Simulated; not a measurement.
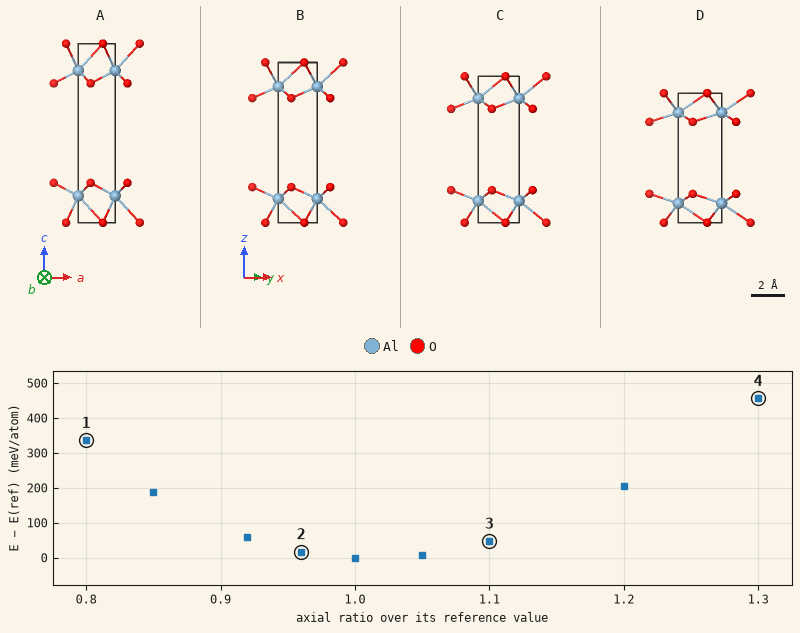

Solid Al₂O₃ (P-6m2): the ratio of the cell's length along z to its lengths across, counted as 1 for the reference, is changed at fixed volume (a c/a path), with the atoms kept at their fractional coordinates. x, y and z are the Cartesian axes of the input. The frames are shuffled; the numbered points of the plot belong to them. Style: ball-and-stick. Shown: the cell of the calculation, repeated 1 × 1 × 1 with one cell outlined, along the b axis.

These are results of DFT LDA, scalar-relativistic, plane waves, PAW, not measurements. Settings: plane-wave cutoff 420 eV; k-point mesh 12 × 12 × 4; occupations gaussian; smearing width 0.05 eV; no spin polarisation. Energies (free energies at the smearing named) are counted from the cell as listed in its source, which wasn't relaxed.

> Which frame belongs to which numbered point?

Point 1 is frame D (the relative ratio 0.80, 336 meV/atom); 2 is frame C (the relative ratio 0.96, 17 meV/atom); 3 is frame B (the relative ratio 1.10, 47 meV/atom); 4 is frame A (the relative ratio 1.30, 456 meV/atom). Of the computed points the lowest is at the relative ratio 1.00, 0 meV/atom. At the ends of the scan the energy is 336 meV/atom (0.80) and 456 meV/atom (1.30). The unrelaxed reference is under a pressure of −7.0 GPa. The distortion keeps the space group P-6m2. At the relative ratio 1.30 the cell of the drawing goes a 2.884 → 2.643 Å, b 2.884 → 2.643 Å, c 9.337 → 11.121 Å.

Run times: 9 of the runs behind this (LDA single point; inputs of 5 atoms) took 3.3 to 4.3 s of wall time each (median 3.7 s), on one thread (processor not recorded). Launch command: `dft run input.yaml --threads 1 --pin off --max-ram 1228MiB --backend cpu --events-out ev --progress --plain --runs-dir out`. The program was a development build.
